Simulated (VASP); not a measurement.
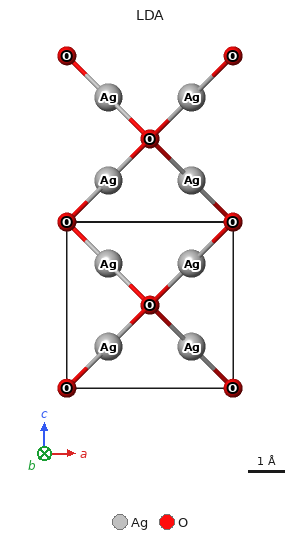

Crystalline Ag2O (set up in Pn-3m), relaxed (cell and atoms) with several functionals. The picture shows the result with LDA. A ball-and-stick model of the cell of the calculation, repeated 1 × 1 × 2 with one cell outlined, seen along the b axis.

Computed with VASP 6.6.1: VASP PAW PBE potentials, recommended; VASP PAW LDA potentials, recommended (each functional with its own set). Set-up: plane-wave cutoff 600 eV; k-point mesh 5 × 5 × 5; occupations fermi-dirac; smearing width 0.05 eV; no spin polarisation.

```csv
functional,volume (Å³/atom),a (Å)
optB88-vdW,?,?
LDA,16.628,4.638
PBEsol,17.337,4.703
RPBE,19.547,4.895
PW91,18.481,4.804
BLYP,19.669,4.905
PBE,18.539,4.809
vdW-DF-cx,17.547,4.722
rev-vdW-DF2,17.944,4.757
revPBE,19.253,4.870
```

> Estimate the missing row from the others, and compare with the calculation.

With optB88-vdW the volume falls between rev-vdW-DF2 (17.944) and PW91 (18.481). The calculation gives 18.210 Å³/atom (a = 4.781 Å). Left out of the table: AM05, which met the thresholds at the start cell and never moved. In order of volume: LDA < PBEsol < vdW-DF-cx < rev-vdW-DF2 < optB88-vdW < PW91 < PBE < revPBE < RPBE < BLYP; the spread is 18.3 %.

Time and hardware: 10 timed runs behind this (inputs of 6 atoms) took 1.8 to 6.9 min of wall time each (median 2.1 min), on one MPI rank of Intel Xeon Platinum 8488C (Sapphire Rapids). Among them: PBEsol cell relaxation, 1.8 min; optB88-vdW cell relaxation, 6.9 min. The times give a sense of scale, and aren't a controlled comparison. The hosts were shared with other jobs.
